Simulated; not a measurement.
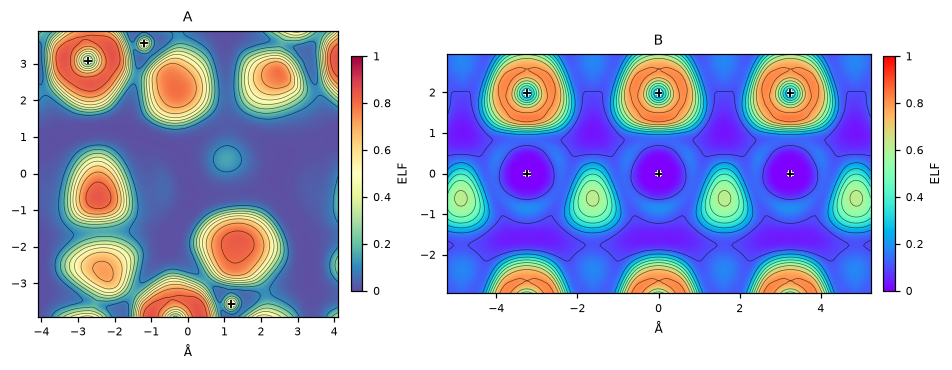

The electron localisation function of 2 systems, each on a plane through atoms (crosses mark nuclei in the plane).

These are results of DFT, r2SCAN, plane-wave PAW, default files, scalar-relativistic, not measurements.

System 1: ZnO, the (010) plane of the conventional cell. Space group P6₃mc.

```cif
data_structure
_symmetry_space_group_name_H-M 'P 1'
_symmetry_Int_Tables_number 1
_cell_length_a 3.2494
_cell_length_b 3.2494
_cell_length_c 5.2038
_cell_angle_alpha 90.000
_cell_angle_beta 90.000
_cell_angle_gamma 120.000
_cell_volume 47.58
loop_
_atom_site_label
_atom_site_type_symbol
_atom_site_fract_x
_atom_site_fract_y
_atom_site_fract_z
_atom_site_occupancy
Zn1 Zn 0.33333 0.66667 0.00048 1
Zn2 Zn 0.66667 0.33333 0.50048 1
O1 O 0.33333 0.66667 0.38162 1
O2 O 0.66667 0.33333 0.88162 1
```

System 2: SiO$_{2}$, the (111) plane of the conventional cell. Space group P6₄22; a cell that goes back to a database of computed crystals (as listed there, or changed since), not necessarily the ambient phase.

> Which map belongs to which system?

Panel A is system 2, SiO$_{2}$: the plane holds Si and O. Si–O (1.61 Å): the ELF peaks at about 0.85 between the atoms: a polar covalent bond. Panel B is system 1, ZnO: the plane holds Zn and O. Zn–O (1.98 Å): the ELF peaks at about 0.85 in the valence shell of O, 0.6 Å from its nucleus, and is about 0.25 at the midpoint: no shared electron pair shows on this line.

Run times: of two timed runs behind this (inputs of 4 to 9 atoms), the shorter took 48 s of wall time and the longer 2.1 min, on one thread of Arm Neoverse N1. Launch command: `dft run input.yaml --threads 1 --pin off --max-ram 3072MiB --backend cpu --events-out ev --progress --plain --runs-dir out`. The hosts were shared, so the times are rough. The program was a development build.
